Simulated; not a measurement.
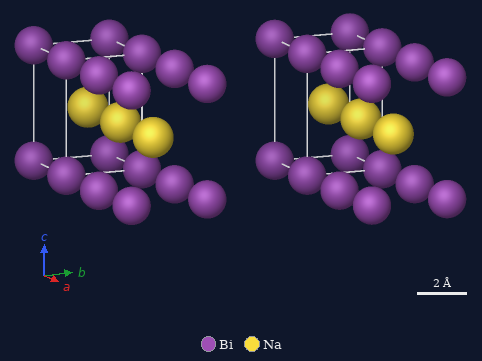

Two geometries of crystalline NaBi (built on the NaBi-type type) (coarse preliminary run), drawn at one scale. One is the start of a relaxation, the other its converged end. The picture is a spheres-only view of the cell of the calculation, repeated 3 × 1 × 1 with one cell outlined, seen slightly off an axis.

Computed with an electronic-structure code, DFT PBE, scalar-relativistic, plane waves, PAW. Set-up: plane-wave cutoff 420 eV; k-point mesh 6 × 6 × 4; occupations gaussian; smearing width 0.05 eV; no spin polarisation; cell and atoms relaxed; force threshold 0.03 eV/Å; at most 60 steps.

**Which one is relaxed?**

The right one is the relaxed one. After 3 accepted moves (5 points after the start) the energy has fallen by 7.9 meV per atom. All forces vanish by symmetry, so only the cell relaxes. The pressure goes from 0.95 to −0.04 GPa. The line search rejected the trial step at point 3 of the run. The SCF was repeated once at an unchanged geometry on a basis and grid sized afresh for the cell, which shifted the energy by 0.1 meV per atom at most. The atoms keep their places relative to the cell (all moves are under 0.005 Å). The drawn cell changes as follows: a = b 3.405 → 3.382 Å (−0.7 %), c 4.867 → 5.135 Å (+5.5 %); the volume changes by +4.1 %. Near-neighbour distances that change, for instance: Bi–Na 3.423 → 3.509 Å, Bi–Bi 3.405 → 3.382 Å, Na–Na 3.405 → 3.382 Å. The space group stays P4/mmm (No. 123). Cost: 2.9 s on 4 threads of Arm Neoverse V2, on a shared host, peak memory 0.34 GiB.
